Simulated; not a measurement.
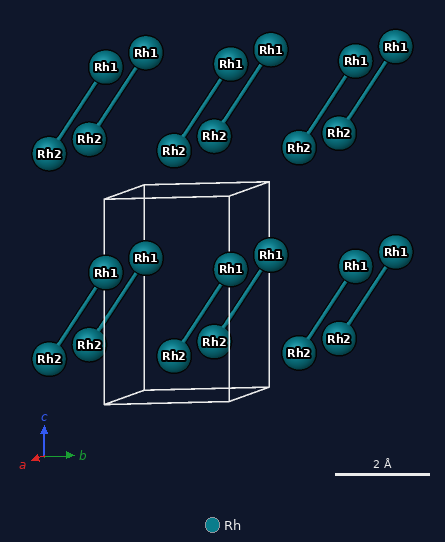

The input geometry of the first run (ball-and-stick view of the cell of the calculation, repeated 2 × 2 × 2, seen slightly off an axis; atoms are numbered from 1 in the order of the input). An atom can appear more than once, as a periodic image.

## Two runs on Rh

System: Rh (C2/m, 2 atoms in the cell).
Method of the first run: DFT PBEsol, scalar-relativistic, plane waves, PAW, no spin polarisation.

The structure derives from a Materials Project entry. Text and figures count atoms from 1; the logs count them from 0 in places.

### Input, the first run
```yaml
crystal:
  lattice:
    - [2.7309790422, 0.0, 0.0]
    - [-1.3654895211, 2.3650972278, 0.0]
    - [0.0, 0.0, 4.428489]
  atoms:
    - { symbol: Rh, position: [0.6032443269, 0.2064886538, 0.6822568036] }
    - { symbol: Rh, position: [0.3333333333, 0.6666666667, 0.25] }
basis:
  ecutwfc: 420
kpoints:
  mp_grid: { grid: [18, 18, 12] }
hamiltonian:
  xc: pbesol
scf:
  occupations: { method: gaussian, width: 0.15 }
output:
  forces: true
  stress: true
  eigenvalues: true
```

Launched with:
```bash
dft run input.yaml --threads 1 --pin off --max-ram 2560MiB --backend cpu --events-out ev --progress --plain --runs-dir out
```

Hardware: 1 thread of Intel Xeon @ 2.70GHz, 189 GiB of memory available, shared host.

### Output, shortened to warnings, some set-up lines, iterations and results (the first run)
```
Basis set: ecut = 420 eV, 573 PW (Γ), exchange–correlation on 40×40×60 points (8 copies of the dense FFT grid, shifted against one another)
Symmetry: 4 space group operations
k-points: 1037 of 3888
Initial density: superposition of atomic densities (neutral atoms: chi_scale 0, normalization atom), corrected by the library's trained network
[...]
SCF iter   1: F=—  HF=-12676.705162 eV  |F-HF|=—  |Δ(HF+E_count)|=         —  Δρ=1.39e-2  dr2=2.92e-2  ethr=1.77e-3  ⟨swp⟩=5.0  Hψ=85876  notcnv=0
SCF iter   2: F=—  HF=-12676.701108 eV  |F-HF|=—  |Δ(HF+E_count)|=   4.05e-3  Δρ=7.02e-3  dr2=7.84e-3  ethr=8.59e-5  ⟨swp⟩=1.6  Hψ=35211  notcnv=0
SCF iter   3: F=—  HF=-12676.699005 eV  |F-HF|=—  |Δ(HF+E_count)|=   2.10e-3  Δρ=5.32e-4  dr2=3.32e-5  ethr=2.31e-5  ⟨swp⟩=2.0  Hψ=30787  notcnv=0
SCF iter   4: F=—  HF=-12676.699035 eV  |F-HF|=—  |Δ(HF+E_count)|=   2.96e-5  Δρ=3.19e-4  dr2=1.52e-5  ethr=9.75e-8  ⟨swp⟩=2.0  Hψ=38052  notcnv=0
SCF iter   5: F=—  HF=-12676.699031 eV  |F-HF|=—  |Δ(HF+E_count)|=   3.93e-6  Δρ=6.30e-5  dr2=1.62e-6  ethr=4.47e-8  ⟨swp⟩=2.0  Hψ=31060  notcnv=0
SCF iter   6: F=—  HF=-12676.699030 eV  |F-HF|=—  |Δ(HF+E_count)|=   2.97e-7  Δρ=2.81e-5  dr2=2.28e-7  ethr=4.78e-9  ⟨swp⟩=2.0  Hψ=31008  notcnv=0
SCF iter   7: F=-12676.699030 eV  HF=-12676.699030 eV  |F-HF|=1.72e-9  |Δ(HF+E_count)|=   3.99e-8  Δρ=7.51e-6  dr2=6.02e-9  ethr=2.94e-10  ⟨swp⟩=4.2  Hψ=73718  notcnv=0
SCF 1 converged in 7 iterations: F = -12676.699030 eV  dr2 = 6.02e-9
SCF converged after 7 iterations
Free energy (F): -12676.699030 eV
Harris-Foulkes:  -12676.699030 eV  (|F-HF|=1.72e-9)
Internal energy: -12676.658117 eV  (E = F + TS)
E sigma→0 (E₀):  -12676.678574 eV
Entropy (-TS):   -0.040913 eV (-20.457 meV/atom)
Fermi energy:    21.322966 eV
--- Per-component energies (eV) ---
  E_band       = -209.870662
  E_kinetic    = 1147.374858
  E_local      = -3384.937534  (includes V_loc(G=0)·N_el)
  E_nonlocal   = 714.349237
  E_hartree    = 1206.550272
  E_xc         = -440.910561
  E_vxc        = -555.509267  (∫ρ·V_xc dr)
  E_paw        = -7048.325036  (= ΣΔE_a)
  E_vpaw       = -544.248777  (= ΣTr[D̂ρ^β])
  E_aug_tail   = 0.001683  (compensation charges beyond the density's cutoff)
  E_ewald      = -4871.313435
  E_core_change = 0.552399  (= ΣΔE_core)
  E_smearing   = -0.040913  (= −TS)
  E_closure    = 0.000000  (closes the sum)
  Σ components = -12676.699030   (vs F -12676.699030, Δ=0.00e0)
--- Forces (eV/Å), atoms counted from 1 ---
  atom   1  Rh     0.00000000     1.75518132     3.47381479
  atom   2  Rh     0.00000000    -1.75518132    -3.47381479
  max |Σ_I F_I| component: 0.00e0 eV/Å
--- Stress (GPa, compression-positive) ---
       -8.703617       0.000000       0.000000
        0.000000       5.837514      15.390880
        0.000000      15.390895      11.393067
  P = ⅓ Tr σ = 2.8423 GPa (28.423 kbar)
```

For the second run the input was changed thus:
```diff
-    - { symbol: Rh, position: [0.6032443269, 0.2064886538, 0.6822568036] }
+    - { symbol: Rh, position: [0.6349554968, 0.2699109936, 0.7161284018] }
```

Predict how the results change.

With the same functional and potentials, the second run lies 258.5 meV per atom lower. The pressure goes from 2.84 to −9.80 GPa. The largest force goes from 3.892 to 1.518 eV/Å. The SCF takes 6 iterations against 7.

### Output, shortened to warnings, some set-up lines, iterations and results (the second run)
```
Basis set: ecut = 420 eV, 573 PW (Γ), exchange–correlation on 40×40×60 points (8 copies of the dense FFT grid, shifted against one another)
Symmetry: 4 space group operations
k-points: 1037 of 3888
Initial density: superposition of atomic densities (neutral atoms: chi_scale 0, normalization atom), corrected by the library's trained network
[...]
SCF iter   1: F=—  HF=-12677.222939 eV  |F-HF|=—  |Δ(HF+E_count)|=         —  Δρ=1.29e-2  dr2=3.17e-2  ethr=1.77e-3  ⟨swp⟩=4.7  Hψ=81950  notcnv=0
SCF iter   2: F=—  HF=-12677.218609 eV  |F-HF|=—  |Δ(HF+E_count)|=   4.33e-3  Δρ=6.71e-3  dr2=8.82e-3  ethr=9.33e-5  ⟨swp⟩=1.4  Hψ=34063  notcnv=0
SCF iter   3: F=—  HF=-12677.216032 eV  |F-HF|=—  |Δ(HF+E_count)|=   2.58e-3  Δρ=5.30e-4  dr2=7.58e-5  ethr=2.59e-5  ⟨swp⟩=2.0  Hψ=30729  notcnv=0
SCF iter   4: F=—  HF=-12677.216097 eV  |F-HF|=—  |Δ(HF+E_count)|=   6.46e-5  Δρ=4.92e-4  dr2=1.83e-4  ethr=2.23e-7  ⟨swp⟩=2.1  Hψ=38744  notcnv=0
SCF iter   5: F=—  HF=-12677.216050 eV  |F-HF|=—  |Δ(HF+E_count)|=   4.70e-5  Δρ=8.52e-5  dr2=1.24e-6  ethr=2.23e-7  ⟨swp⟩=2.0  Hψ=31114  notcnv=0
SCF iter   6: F=-12677.216049 eV  HF=-12677.216049 eV  |F-HF|=1.23e-8  |Δ(HF+E_count)|=   2.93e-7  Δρ=1.90e-5  dr2=3.22e-8  ethr=2.94e-10  ⟨swp⟩=5.4  Hψ=96005  notcnv=0
SCF 1 converged in 6 iterations: F = -12677.216049 eV  dr2 = 3.22e-8
SCF converged after 6 iterations
Free energy (F): -12677.216049 eV
Harris-Foulkes:  -12677.216049 eV  (|F-HF|=1.23e-8)
Internal energy: -12677.175572 eV  (E = F + TS)
E sigma→0 (E₀):  -12677.195811 eV
Entropy (-TS):   -0.040478 eV (-20.239 meV/atom)
Fermi energy:    21.247653 eV
--- Per-component energies (eV) ---
  E_band       = -208.023060
  E_kinetic    = 1144.516364
  E_local      = -3263.754149  (includes V_loc(G=0)·N_el)
  E_nonlocal   = 713.192264
  E_hartree    = 1148.011303
  E_xc         = -440.219008
  E_vxc        = -554.586117  (∫ρ·V_xc dr)
  E_paw        = -7047.736100  (= ΣΔE_a)
  E_vpaw       = -543.413207  (= ΣTr[D̂ρ^β])
  E_aug_tail   = 0.001668  (compensation charges beyond the density's cutoff)
  E_ewald      = -4931.740313
  E_core_change = 0.552399  (= ΣΔE_core)
  E_smearing   = -0.040478  (= −TS)
  E_closure    = 0.000000  (closes the sum)
  Σ components = -12677.216049   (vs F -12677.216049, Δ=0.00e0)
--- Forces (eV/Å), atoms counted from 1 ---
  atom   1  Rh     0.00000000     0.64223799     1.37588048
  atom   2  Rh     0.00000000    -0.64223799    -1.37588048
  max |Σ_I F_I| component: 0.00e0 eV/Å
--- Stress (GPa, compression-positive) ---
      -12.475815       0.000000       0.000000
        0.000000      -8.492193       3.401501
        0.000000       3.401497      -8.435886
  P = ⅓ Tr σ = -9.8013 GPa (-98.013 kbar)
```

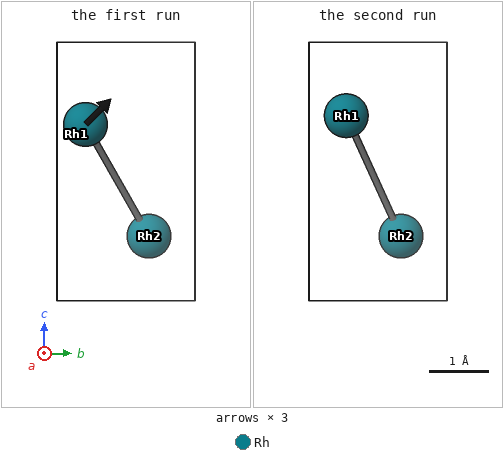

The two input geometries at one scale (ball-and-stick view of the cell of the calculation, along the a axis). The black arrows on the first give the shifts of the atoms relative to the cell, magnified 3 times. The atom that moves furthest is Rh1 (0.21 Å). The lattice vectors keep their values. Among the contacts that change: Rh1–Rh2 2.301 → 2.509 Å.

### The two runs side by side

| quantity | the first run | the second run |
| --- | --- | --- |
| outcome | converged | converged |
| free energy per atom (eV) | −6338.3495 | −6338.6080 |
| energy per atom, smearing taken to zero (eV) | −6338.3393 | −6338.5979 |
| gap on the mesh (eV) | 0.00 | 0.00 |
| pressure (GPa) | 2.84 | −9.80 |
| largest force (eV/Å) | 3.892 | 1.518 |
| SCF iterations | 7 | 6 |
| irreducible k-points | 1037 | 1037 |
| plane waves at Γ | 573 | 573 |
| wall time (shared host) | 22 s | 23 s |

For the second run: The cell is under a tension of 9.8 GPa at this level, so it is not at its volume of zero pressure.
